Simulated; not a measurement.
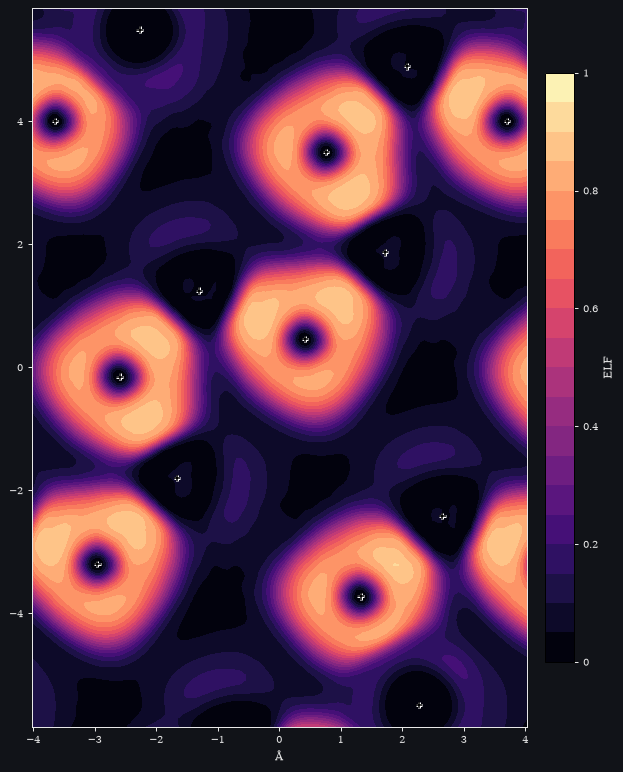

The ELF on a plane through atoms (crosses mark nuclei in the plane).

Method: DFT PBEsol, scalar-relativistic, plane waves, PAW.

Candidates:
A. Ti$_{9}$GaO$_{20}$ (cell with a defect), a = 7.64 Å, b = 7.64 Å, c = 7.64 Å, α = 102.54°, β = 113.04°, γ = 113.04°. Spin-polarised.
B. SnO$_{2}$, a = 4.77 Å, b = 4.77 Å, c = 3.21 Å, α = 90.00°, β = 90.00°, γ = 90.00°. Space group P4₂/mnm; a structure from a database of computed crystals, not necessarily the ambient phase.
C. Al$_{17}$ZnN$_{18}$ (cell charge −1, with a compensating background) (cell with a defect), a = 7.34 Å, b = 7.34 Å, c = 7.34 Å, α = 79.00°, β = 79.00°, γ = 79.00°. 

### Which system is this?

Candidate C: Al$_{17}$ZnN$_{18}$ on the (11̄0) plane of the calculation cell, which holds Zn, Al and N. Al–N (1.85 Å): the ELF peaks at about 0.90 between the atoms (a polar covalent bond). Zn–N (2.00 Å): the ELF peaks at about 0.80 in the valence shell of N, 0.7 Å from its nucleus, and is about 0.35 at the midpoint.

Wall time of the runs: PBEsol cell relaxation (6 atoms), 5 s; PBEsol relaxation (2 runs, 30 to 36 atoms), 8.1 to 84 s each. They ran on 8 threads of Arm Neoverse V1 or Arm Neoverse V2. This isn't a like-for-like benchmark. The hosts were shared, so the times are rough. The program was a development build.
